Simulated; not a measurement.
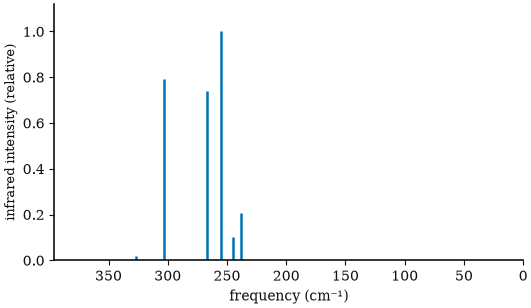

Plotted: infrared spectrum of the zone-centre phonons for CaC₂, space group C2/m (No. 12). The spectrum is scaled to its strongest line. These are zero-field (TO) frequencies; inactive modes don't show.

The given structure:
```
Ca C
1.0
     3.53368   -1.88843    0.00094
     3.53368    1.88843    0.00094
    -2.13504    0.00000    7.03134
Ca C
2 4
Direct
  0.79928 0.79928 0.75340
  0.20072 0.20072 0.24660
  0.08022 0.08022 0.56546
  0.91978 0.91978 0.43454
  0.45088 0.45088 0.05898
  0.54912 0.54912 0.94102
```

Calculation: perturbation theory at the zone centre of a relaxed insulator, optical modes (intensities summed over a level), dielectric tensors and Born charges, a negative frequency is imaginary, spin-unpolarised plane waves. Level: PBEsol.

- periodic directions: 3
- potentials: PAW
- wave cutoff: 420 eV
- k mesh: 6×6×4

> Which are the strongest infrared lines?

The strongest infrared line is at 255.2 cm⁻¹, followed by 303.0 (79 % of it), 266.6 (74 % of it) and 238.2 (21 % of it).

Run time: the PBEsol phonon run behind this took 99 s (wall time) on 4 threads of Intel Xeon Platinum 8259CL (Skylake/Cascade Lake), with a peak memory of 1.1 GiB. Command: `dft run input.yaml --threads 4 --pin off --max-ram 5529MiB --backend cpu --events-out ev --progress --plain --runs-dir out`. The host was shared, and the program was a development build.
